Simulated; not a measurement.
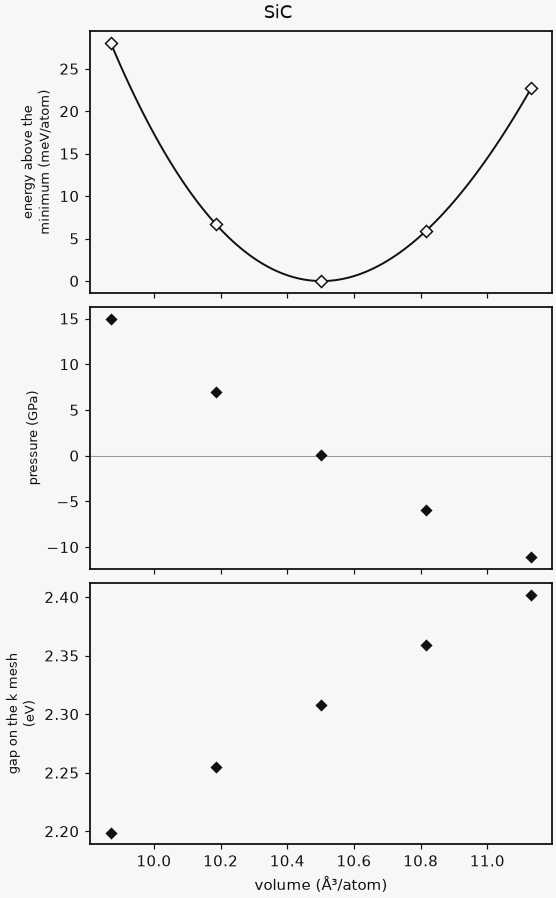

Method: third-order Birch-Murnaghan fit to density functional energies at scaled volumes of the given relaxed cell, shape and atoms relaxed at each volume (as far as symmetry leaves them free); energies count from the fitted minimum; plane waves with PAW datasets, Γ-centred k mesh. Level: PBE, no spin polarisation.

- wave cutoff: 420 eV
- k mesh: 12×12×6
- occupations: Gaussian
- smearing width: 0.02 eV

Cell as given: a = 3.092 Å, b = 3.092 Å, c = 5.074 Å, α = 90.00°, β = 90.00°, γ = 120.00°; 4 atoms.

Figure. Energy above the minimum, pressure and gap on the k mesh against volume for SiC, space group P6_3mc (No. 186).

A third-order Birch–Murnaghan fit gives V0 = 10.50 Å³/atom, B0 = 213 GPa and B′ = 3.9. The energy above the minimum is 28.0 meV/atom at volume 9.871 Å³/atom and 22.7 meV/atom at 11.131 Å³/atom; the lowest computed point is at volume 10.501 Å³/atom (0.0 meV/atom), and no other minimum shows among the points. The pressure falls from 14.95 GPa at volume 9.871 Å³/atom to −11.05 GPa at 11.131 Å³/atom, and changes sign near 10.50 Å³/atom. The gap on the k mesh stays open and runs from 2.199 eV at volume 9.871 Å³/atom to 2.402 eV at 11.131 Å³/atom.

Wall times with 4 atoms in the input, where recorded: PBE cell relaxation, 14 s; PBE fixed-volume relaxation (4 runs), 11 to 17 s each. They ran on one thread of Arm Neoverse V1. Each time covers all that its run computed. The hosts were shared, so the times are rough. The program was a development build.
